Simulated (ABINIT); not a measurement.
**TiMo: geometry relaxation (part 1 of 4)**

The run: geometry relaxation of TiMo (Cmmm, 2 atoms in the cell). Method and program: Kohn-Sham DFT of a periodic cell, LDA, JTH PAW LDA v2.0, no spin polarisation (ABINIT 10.8.3).

The structure derives from a Materials Project entry.

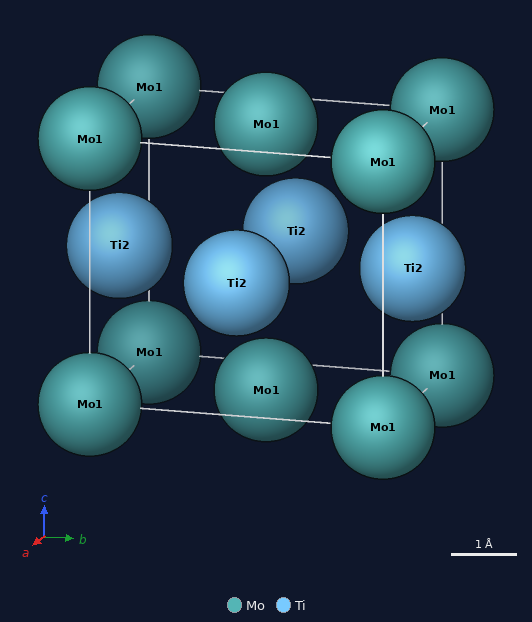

*The structure as given in the input (spheres-only view of the cell 2 times as large as that of the calculation, set on its symmetry axes, seen slightly off an axis; atoms are numbered from 1 in the order of the input). An atom can appear more than once, as a periodic image.*

Results in brief:

| quantity | value |
| --- | --- |
| outcome | converged |
| space group (tolerance 0.01 Å) | Cmmm (65) |
| electrons treated | 26 |
| free energy | −3477.4184 eV |
| Fermi energy | 11.227 eV |
| gap on the k-point mesh | none (metallic) |
| pressure | −0.01 GPa |
| final volume | 30.03 Å³ |
| largest force (length of the vector) at the end | under 0.001 eV/Å |
| final cell | a = 2.778 Å, b = 2.778 Å, c = 4.188 Å, α = 90.00°, β = 90.00°, γ = 111.71° |
| hardware | 1 thread of Intel Xeon @ 2.50GHz (Skylake/Cascade Lake), 189 GiB of memory available, shared host |
| wall time | 12 min |
| peak memory | 0.13 GiB |

Input:
```
# Pseudopotentials
pp_dirpath "./"
pseudos "Mo.LDA_PW-JTH.xml, Ti.LDA_PW-JTH.xml"

# Structure
acell 5.3819279683 5.3819279683 8.0326994735
rprim
     0.5595419815    -0.8288020095     0.0000000000
     0.5595419815     0.8288020095     0.0000000000
     0.0000000000     0.0000000000     1.0000000000
ntypat 2
znucl 42 22
natom 2
typat 1 2
xcart
     0.0000000000     0.0000000000     0.0000000000
     1.5935720000     0.0000000000     2.1253607517 Angstrom
chkprim 0
chksymtnons 0
tolsym 1.0e-6

# Plane-wave basis
ecut 408.170794 eV
pawecutdg 30.0

# k points
kptopt 1
ngkpt 10 10 6
nshiftk 1
shiftk 0.0 0.0 0.0

# Exchange and correlation
ixc 7

# Bands and occupations
nband 17
occopt 3
tsmear 0.05 eV

# SCF cycle
nstep 100
tolvrs 1.0e-9

# Output
iomode 3
prtwf 0
prtden 0
prteig 0
prtebands 0
enunit 2

# Relaxation
ionmov 2
ntime 60
tolmxf 0.0002
optcell 2
dilatmx 1.08
ecutsm 0.5
```

Launch command:
```bash
abinit run.abi > log 2>&1
```

Output:
```
.Version 10.8.3 of ABINIT
 Symmetries : space group Cm m m (# 65); Bravais oC (1-face-center ortho.)
================================================================================
 Values of the parameters that define the memory need of the present run
     intxc =       0    ionmov =       2      iscf =      17    lmnmax =      18
     lnmax =       6     mgfft =      32  mpssoang =       3    mqgrid =    3001
     natom =       2  nloc_mem =       2    nspden =       1   nspinor =       1
    nsppol =       1      nsym =       8    n1xccc =       1    ntypat =       2
    occopt =       3   xclevel =       1
       mpw =         778          nfft =       18432          nkpt =         124
 PAW method is used; the additional fine FFT grid is defined by:
   mgfftf=        45    nfftf =     40500
================================================================================
================================================================================

--------------------------------------------------------------------------------
------------- Echo of variables that govern the present computation ------------
--------------------------------------------------------------------------------
 -outvars: echo values of preprocessed input variables --------
            acell      5.3819279683E+00  5.3819279683E+00  8.0326994735E+00 Bohr
              amu      9.59400000E+01  4.78800000E+01
          chkprim           0
      chksymtnons           0
          dilatmx      1.08000000E+00
             ecut      1.50000000E+01 Hartree
           ecutsm      5.00000000E-01 Hartree
           enunit           2
           ionmov           2
                       outvar_i_n : Printing only first  50 k-points.
              ixc           7
                       outvar_i_n : Printing only first  50 k-points.
         kptrlatt       10    0    0      0   10    0      0    0    6
          kptrlen      4.81961968E+01
            natom           2
            nband          17
            ngfft          24      24      32
          ngfftdg          30      30      45
             nkpt         124
            nstep         100
             nsym           8
            ntime          60
           ntypat           2
                       prtocc : prtvol=0, do not print more k-points.
           occopt           3
          optcell           2
        pawecutdg      3.00000000E+01 Hartree
           prtden           0
        prtebands           0
           prteig           0
            prtwf           0
            rprim      5.5954198150E-01 -8.2880200950E-01  0.0000000000E+00
                       5.5954198150E-01  8.2880200950E-01  0.0000000000E+00
                       0.0000000000E+00  0.0000000000E+00  1.0000000000E+00
          spgroup          65
           tolmxf      2.00000000E-04
           tolsym      1.00000000E-06
           tolvrs      1.00000000E-09
           tsmear      1.83746611E-03 Hartree
            typat      1  2
           useylm           1
                       outvars : Printing only first  50 k-points.
           xangst      0.0000000000E+00  0.0000000000E+00  0.0000000000E+00
                       1.5935719988E+00  0.0000000000E+00  2.1253607503E+00
            xcart      0.0000000000E+00  0.0000000000E+00  0.0000000000E+00
                       3.0114146397E+00  0.0000000000E+00  4.0163497367E+00
             xred      0.0000000000E+00  0.0000000000E+00  0.0000000000E+00
                       5.0000000000E-01  5.0000000000E-01  5.0000000000E-01
            znucl       42.00000   22.00000

================================================================================

 chkinp: Checking input parameters for consistency.

================================================================================
== DATASET  1 ==================================================================

--- !DatasetInfo
iteration_state: {dtset: 1, }
dimensions: {natom: 2, nkpt: 124, mband: 17, nsppol: 1, nspinor: 1, nspden: 1, mpw: 778, }
cutoff_energies: {ecut:  15.0, pawecutdg:  30.0, }
electrons: {nelect:   2.60000000E+01, charge:   0.00000000E+00, occopt:   3.00000000E+00, tsmear:   1.83746611E-03, }
meta: {optdriver: 0, ionmov: 2, optcell: 2, iscf: 17, paral_kgb: 0, }
...

 Exchange-correlation functional for the present dataset will be:
  LDA: Perdew-Wang 92 LSD fit to Ceperley-Alder data - ixc=7
  J.P.Perdew and Y.Wang, PRB 45, 13244 (1992)

 Real(R)+Recip(G) space primitive vectors, cartesian coordinates (Bohr,Bohr^-1):
 R(1)=  3.0114146 -4.4605527  0.0000000  G(1)=  0.1660349 -0.1120937  0.0000000
 R(2)=  3.0114146  4.4605527  0.0000000  G(2)=  0.1660349  0.1120937  0.0000000
 R(3)=  0.0000000  0.0000000  8.0326995  G(3)=  0.0000000  0.0000000  0.1244912
 Unit cell volume ucvol=  2.1579966E+02 bohr^3
 Angles (23,13,12)=  9.00000000E+01  9.00000000E+01  1.11951743E+02 degrees

 Coarse grid specifications (used for wave-functions):

 getcut: wavevector=  0.0000  0.0000  0.0000  ngfft=  24  24  32
         ecut(hartree)=     17.496   => boxcut(ratio)=   2.11570

 Fine grid specifications (used for densities):

 getcut: wavevector=  0.0000  0.0000  0.0000  ngfft=  30  30  45
         ecut(hartree)=     34.992   => boxcut(ratio)=   2.05703

--- Pseudopotential description ------------------------------------------------
- pspini: atom type   1  psp file is ./Mo.LDA_PW-JTH.xml
 Pseudopotential format is: paw10
 basis_size (lnmax)=  6 (lmn_size= 18), orbitals=   0   0   1   1   2   2
 Spheres core radius: rc_sph= 2.20740211
 Shapefunction is SIN type: shapef(r)=[sin(pi*r/rshp)/(pi*r/rshp)]**2
 Radius for shape functions =  1.91008465
 Compensation charge density is not taken into account in XC energy/potential

- pspini: atom type   2  psp file is ./Ti.LDA_PW-JTH.xml
 Pseudopotential format is: paw10
 basis_size (lnmax)=  6 (lmn_size= 18), orbitals=   0   0   1   1   2   2
 Spheres core radius: rc_sph= 2.30802695
 Shapefunction is BESSEL type: shapef(r,l)=aa(1,l)*jl(q(1,l)*r)+aa(2,l)*jl(q(2,l)*r)
 Radius for shape functions =  2.01037111
 Compensation charge density is not taken into account in XC energy/potential

   1.35243425E+03                                ecore*ucvol(ha*bohr**3)
--------------------------------------------------------------------------------

================================================================================

=== [ionmov= 2] Broyden-Fletcher-Goldfarb-Shanno method (forces)
================================================================================

--- Iteration: ( 1/60) Internal Cycle: (1/1)
--------------------------------------------------------------------------------

---SELF-CONSISTENT-FIELD CONVERGENCE--------------------------------------------

--- !BeginCycle
iteration_state: {dtset: 1, itime: 1, icycle: 1, }
solver: {iscf: 17, nstep: 100, nline: 4, wfoptalg: 10, }
tolerances: {tolvrs: 1.00E-09, }
...

     iter   Etot(hartree)      deltaE(h)  residm     nres2
 ETOT  1  -126.04534839143    -1.260E+02 8.931E+00 6.326E+00
 ETOT  2  -127.83423209562    -1.789E+00 1.174E-01 1.239E+01
 ETOT  3  -127.79171207970     4.252E-02 4.852E-02 1.462E+00
 ETOT  4  -127.78981413248     1.898E-03 3.004E-02 1.388E-01
 ETOT  5  -127.79007383190    -2.597E-04 1.330E-02 1.282E-02
 ETOT  6  -127.79012188031    -4.805E-05 8.903E-03 7.223E-04
 ETOT  7  -127.79012358707    -1.707E-06 5.615E-03 8.056E-05
 ETOT  8  -127.79012371022    -1.231E-07 6.028E-03 2.699E-05
 ETOT  9  -127.79012362186     8.836E-08 3.288E-03 3.194E-07
 ETOT 10  -127.79012362577    -3.910E-09 2.648E-03 2.005E-07
 ETOT 11  -127.79012362513     6.448E-10 2.021E-03 1.067E-09
 ETOT 12  -127.79012362517    -4.056E-11 2.686E-03 2.687E-10

 At SCF step   12       nres2   =  2.69E-10 < tolvrs=  1.00E-09 =>converged.

 Cartesian components of stress tensor (hartree/bohr^3)
  sigma(1 1)=  3.79885129E-04  sigma(3 2)=  0.00000000E+00
  sigma(2 2)=  3.93900858E-04  sigma(3 1)=  0.00000000E+00
  sigma(3 3)=  3.55833738E-04  sigma(2 1)=  0.00000000E+00

--- !ResultsGS
iteration_state: {dtset: 1, itime: 1, icycle: 1, }
comment   : Summary of ground state results
lattice_vectors:
- [  3.0114146,  -4.4605527,   0.0000000, ]
- [  3.0114146,   4.4605527,   0.0000000, ]
- [  0.0000000,   0.0000000,   8.0326995, ]
lattice_lengths: [   5.38193,    5.38193,    8.03270, ]
lattice_angles: [ 90.000,  90.000, 111.952, ] # degrees, (23, 13, 12)
lattice_volume:   2.1579966E+02
convergence: {deltae: -4.056E-11, res2:  2.687E-10, residm:  2.686E-03, diffor: null, }
etotal    :  -1.27790124E+02
entropy   :   0.00000000E+00
fermie    :   3.80045691E-01
cartesian_stress_tensor: # hartree/bohr^3
- [  3.79885129E-04,   0.00000000E+00,   0.00000000E+00, ]
- [  0.00000000E+00,   3.93900858E-04,   0.00000000E+00, ]
- [  0.00000000E+00,   0.00000000E+00,   3.55833738E-04, ]
pressure_GPa:  -1.1078E+01
xred      :
- [  0.0000E+00,   0.0000E+00,   0.0000E+00, Mo]
- [  5.0000E-01,   5.0000E-01,   5.0000E-01, Ti]
cartesian_forces: # hartree/bohr
- [ -0.00000000E+00,  -0.00000000E+00,  -0.00000000E+00, ]
- [ -0.00000000E+00,  -0.00000000E+00,  -0.00000000E+00, ]
force_length_stats: {min:   0.00000000E+00, max:   0.00000000E+00, mean:   0.00000000E+00, }
...

 Integrated electronic density in atomic spheres:
 ------------------------------------------------
 Atom  Sphere_radius  Integrated_density
    1        2.20740         11.30771494
    2        2.30803         10.30531743

---OUTPUT-----------------------------------------------------------------------

 Cartesian coordinates (xcart) [bohr]
  0.00000000000000E+00  0.00000000000000E+00  0.00000000000000E+00
  3.01141463967285E+00  0.00000000000000E+00  4.01634973675000E+00
 Reduced coordinates (xred)
  0.00000000000000E+00  0.00000000000000E+00  0.00000000000000E+00
  5.00000000000000E-01  5.00000000000000E-01  5.00000000000000E-01
 Cartesian forces (fcart) [Ha/bohr]; max,rms= 0.00000E+00 0.00000E+00 (free atoms)
 -0.00000000000000E+00 -0.00000000000000E+00 -0.00000000000000E+00
 -0.00000000000000E+00 -0.00000000000000E+00 -0.00000000000000E+00
 Gradient of E wrt nuclear positions in reduced coordinates (gred)
  0.00000000000000E+00  0.00000000000000E+00  0.00000000000000E+00
  0.00000000000000E+00  0.00000000000000E+00  0.00000000000000E+00
 Scale of Primitive Cell (acell) [bohr]
  5.38192796830000E+00  5.38192796830000E+00  8.03269947350000E+00
 Real space primitive translations (rprimd) [bohr]
  3.01141463967285E+00 -4.46055271511129E+00  0.00000000000000E+00
  3.01141463967285E+00  4.46055271511129E+00  0.00000000000000E+00
  0.00000000000000E+00  0.00000000000000E+00  8.03269947350000E+00
 Unitary Cell Volume (ucvol) [Bohr^3]=  2.15799656135673E+02
 Angles (23,13,12)= [degrees]
  9.00000000000000E+01  9.00000000000000E+01  1.11951742743936E+02
 Lengths [Bohr]
  5.38192796833279E+00  5.38192796833279E+00  8.03269947350000E+00
 Stress tensor in cartesian coordinates (strten) [Ha/bohr^3]
  3.79885128800876E-04  0.00000000000000E+00  0.00000000000000E+00
  0.00000000000000E+00  3.93900857918014E-04  0.00000000000000E+00
  0.00000000000000E+00  0.00000000000000E+00  3.55833738167631E-04
 Total energy (etotal) [Ha]= -1.27790123625168E+02

--- Iteration: ( 2/60) Internal Cycle: (1/1)
--------------------------------------------------------------------------------

---SELF-CONSISTENT-FIELD CONVERGENCE--------------------------------------------

--- !BeginCycle
iteration_state: {dtset: 1, itime: 2, icycle: 1, }
solver: {iscf: 17, nstep: 100, nline: 4, wfoptalg: 10, }
tolerances: {tolvrs: 1.00E-09, }
...

     iter   Etot(hartree)      deltaE(h)  residm     nres2
 ETOT  1  -127.80529963202    -1.278E+02 7.561E+02 3.675E+00
 ETOT  2  -127.79347469395     1.182E-02 7.258E+00 6.423E-01
 ETOT  3  -127.79475483172    -1.280E-03 1.682E+00 1.275E+00
 ETOT  4  -127.79238034979     2.374E-03 3.718E-01 1.545E-01
 ETOT  5  -127.79215942999     2.209E-04 9.879E-02 6.120E-04
 ETOT  6  -127.79218057748    -2.115E-05 1.448E-02 5.687E-05
 ETOT  7  -127.79218076288    -1.854E-07 8.480E-03 6.155E-05
 ETOT  8  -127.79218067493     8.795E-08 8.580E-04 8.789E-07
 ETOT  9  -127.79218068001    -5.087E-09 1.855E-04 5.622E-08
 ETOT 10  -127.79218068020    -1.805E-10 2.896E-04 5.516E-09
 ETOT 11  -127.79218068020    -3.581E-12 1.059E-04 3.267E-10

 At SCF step   11       nres2   =  3.27E-10 < tolvrs=  1.00E-09 =>converged.

 Cartesian components of stress tensor (hartree/bohr^3)
  sigma(1 1)=  1.87341245E-04  sigma(3 2)=  0.00000000E+00
  sigma(2 2)=  2.04997753E-04  sigma(3 1)=  0.00000000E+00
  sigma(3 3)=  1.63653632E-04  sigma(2 1)=  0.00000000E+00

--- !ResultsGS
iteration_state: {dtset: 1, itime: 2, icycle: 1, }
comment   : Summary of ground state results
lattice_vectors:
- [  2.9770949,  -4.4078422,   0.0000000, ]
- [  2.9770949,   4.4078422,   0.0000000, ]
- [  0.0000000,   0.0000000,   7.9469503, ]
lattice_lengths: [   5.31904,    5.31904,    7.94695, ]
lattice_angles: [ 90.000,  90.000, 111.929, ] # degrees, (23, 13, 12)
lattice_volume:   2.0856874E+02
convergence: {deltae: -3.581E-12, res2:  3.267E-10, residm:  1.059E-04, diffor: null, }
etotal    :  -1.27792181E+02
entropy   :   0.00000000E+00
fermie    :   3.97391749E-01
cartesian_stress_tensor: # hartree/bohr^3
- [  1.87341245E-04,   0.00000000E+00,   0.00000000E+00, ]
- [  0.00000000E+00,   2.04997753E-04,   0.00000000E+00, ]
- [  0.00000000E+00,   0.00000000E+00,   1.63653632E-04, ]
pressure_GPa:  -5.4526E+00
xred      :
- [  0.0000E+00,   0.0000E+00,   0.0000E+00, Mo]
- [  5.0000E-01,   5.0000E-01,   5.0000E-01, Ti]
cartesian_forces: # hartree/bohr
- [ -0.00000000E+00,  -0.00000000E+00,  -0.00000000E+00, ]
- [ -0.00000000E+00,  -0.00000000E+00,  -0.00000000E+00, ]
force_length_stats: {min:   0.00000000E+00, max:   0.00000000E+00, mean:   0.00000000E+00, }
...

 Integrated electronic density in atomic spheres:
 ------------------------------------------------
 Atom  Sphere_radius  Integrated_density
    1        2.20740         11.36115379
    2        2.30803         10.35592516

---OUTPUT-----------------------------------------------------------------------
```
